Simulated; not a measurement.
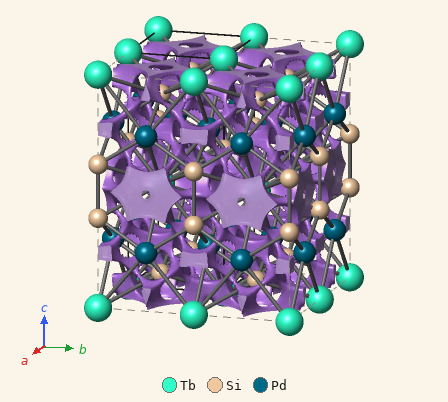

The purple surface encloses the points that the centre of a probe sphere of radius 0.10 Å can occupy in TbSi₂Pd₂ in space group I4/mmm, computed on a grid of about 0.11 Å (2×2×1 cells shown, view slightly off an axis; pale faces close the region where the box cuts it).

Atoms are hard spheres with covalent radii (Cordero): Tb 1.94 Å, Si 1.11 Å, Pd 1.39 Å.

Origin of the cell: a calculation's input that goes back to an entry of the Crystallography Open Database (an earlier step may have relaxed or displaced it).

```
Tb Si Pd
1.0
     4.13400    0.00000    0.00000
     0.00000    4.13400    0.00000
     0.00000    0.00000    9.87400
Tb Si Pd
2 4 4
Cartesian
  0.0000 0.0000 0.0000
  2.0670 2.0670 4.9370
  0.0000 0.0000 3.8015
  2.0670 2.0670 1.1355
  2.0670 2.0670 8.7385
  0.0000 0.0000 6.0725
  0.0000 2.0670 2.4685
  2.0670 0.0000 2.4685
  2.0670 0.0000 7.4055
  0.0000 2.0670 7.4055
```

### Is the space open to the probe made of pockets or channels?

Where they connect, they form a three-dimensional network.

### What share of the cell can the probe's centre reach?

About 11 % of the volume (19 Å³ of 168.7 Å³).

### Give the largest included and the largest free sphere.

The largest sphere that fits anywhere has a diameter of 0.84 Å; the largest that can travel through the crystal, about 0.5 Å.

### How does the connectivity change as the probe shrinks?

Below a radius of about 0.24 Å the space forms a two-dimensional network in layers parallel to (001). Below a radius of about 0.21 Å the space forms a three-dimensional network. These are grid estimates, good to about 0.05 Å.

Run time: the run behind this (5 atoms in its input) took 5.1 min of wall time on 2 threads (processor not recorded). The program was a development build.
